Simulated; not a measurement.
Start from this file.

```yaml
crystal:
  lattice:
    - [2.90008, 0.00000, 0.00000]
    - [0.00000, 2.90008, 0.00000]
    - [0.00000, 0.00000, 2.90008]
  atoms:
    - { symbol: Al, position: [0.00000, 0.00000, 0.00000] }
    - { symbol: Ni, position: [0.50000, 0.50000, 0.50000] }
```

**What would you see if this were drawn?**

Chemical formula AlNi. Its lattice is primitive cubic, its space group Pm-3m (No. 221). Its structure type: caesium chloride (CsCl, B2) type. It has 2 atoms to the cell (1 Al, 1 Ni). Al is linked to eight Ni in a cubic arrangement at 2.51 Å. Ni is coordinated by eight Al in a cubic arrangement at 2.51 Å. The bonds build a three-dimensional framework.

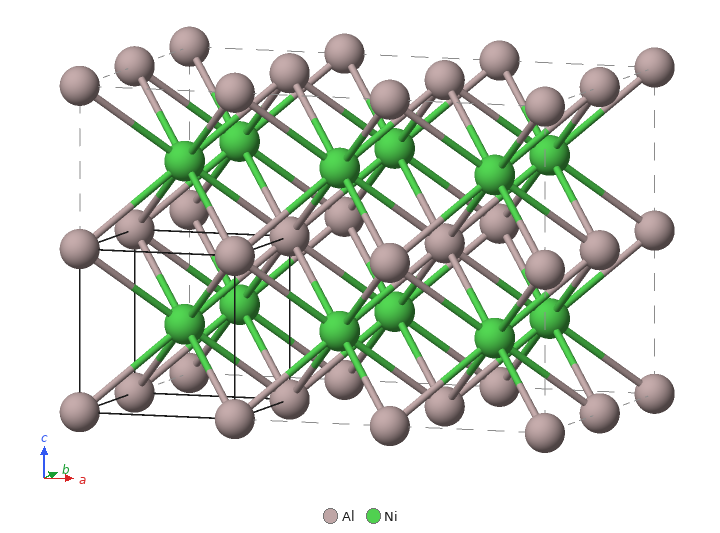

The image is a ball-and-stick drawing of a crystal, viewed slightly off an axis. The drawing covers 3×2×2 cells, and the solid lines enclose one conventional unit cell. Colours: aluminium light grey, nickel green.

It derives from a structure as deposited in the Crystallography Open Database. The cell was then strained or its atoms displaced on purpose. It was run through an electronic-structure code as a DFT input.

The run behind this (2 atoms in its input) needed 25 s (wall time) on one thread of Intel Xeon Platinum 8488C (Sapphire Rapids), with a peak memory of 0.57 GiB. Launch command: `dft run input.yaml --threads 1 --pin off --max-ram 3072MiB --backend cpu --events-out ev --progress --plain --runs-dir out`. The host was shared, and the program was a development build.
